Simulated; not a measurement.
Consider KBr.

```cif
data_structure
_symmetry_space_group_name_H-M 'P 1'
_symmetry_Int_Tables_number 1
_cell_length_a 3.9759
_cell_length_b 3.9759
_cell_length_c 3.9759
_cell_angle_alpha 90.000
_cell_angle_beta 90.000
_cell_angle_gamma 90.000
_cell_volume 62.85
loop_
_atom_site_label
_atom_site_type_symbol
_atom_site_fract_x
_atom_site_fract_y
_atom_site_fract_z
_atom_site_occupancy
K1 K 0.00000 0.00000 0.00000 1
Br1 Br 0.50000 0.50000 0.50000 1
```

Space group Pm-3m; a cell that goes back to a database of computed crystals (as listed there, or changed since), not necessarily the ambient phase; started from the database_221 prototype, which need not be the ambient phase.

The calculation used DFT r2SCAN, scalar-relativistic, plane waves, PAW.

Question: What will maps of the valence pseudo-density and electron localisation function show?

Answer: K–Br (3.44 Å): the density is about 0.07 e/Å³ at the midpoint, with its minimum of 0.06 e/Å³ about 1.5 Å from K; the ELF is about 0.10 at the midpoint; an ionic contact with no shared pair.

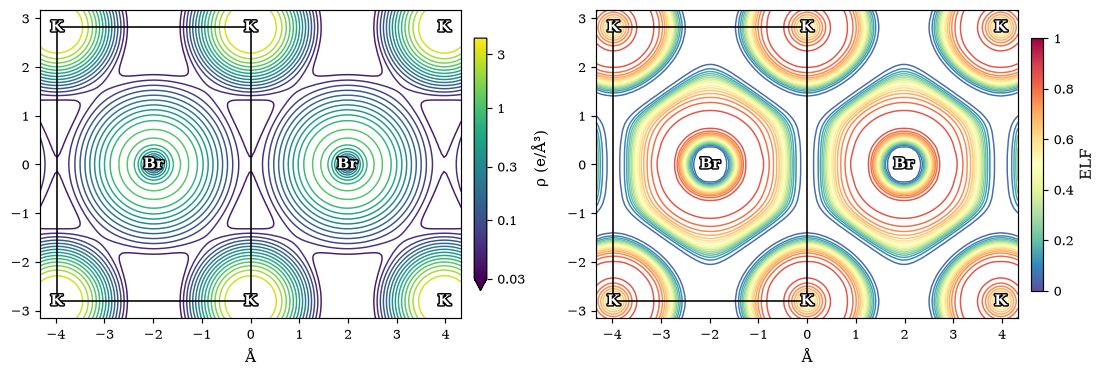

Computed valence pseudo-density and electron localisation function on the (011̄) plane of the conventional cell, in this order. 

Core electrons are frozen (PAW), and the valence fields are smoothed inside the atomic spheres.

The r2SCAN cell relaxation behind this (2 atoms in its input) needed 12 s (wall time) on one thread of Arm Neoverse V2, with a peak memory of 0.41 GiB. The command was `dft run input.yaml --threads 1 --pin off --max-ram 2560MiB --backend cpu --events-out ev --progress --plain --runs-dir out`. The host was shared, so the time is rough. The program was a development build.
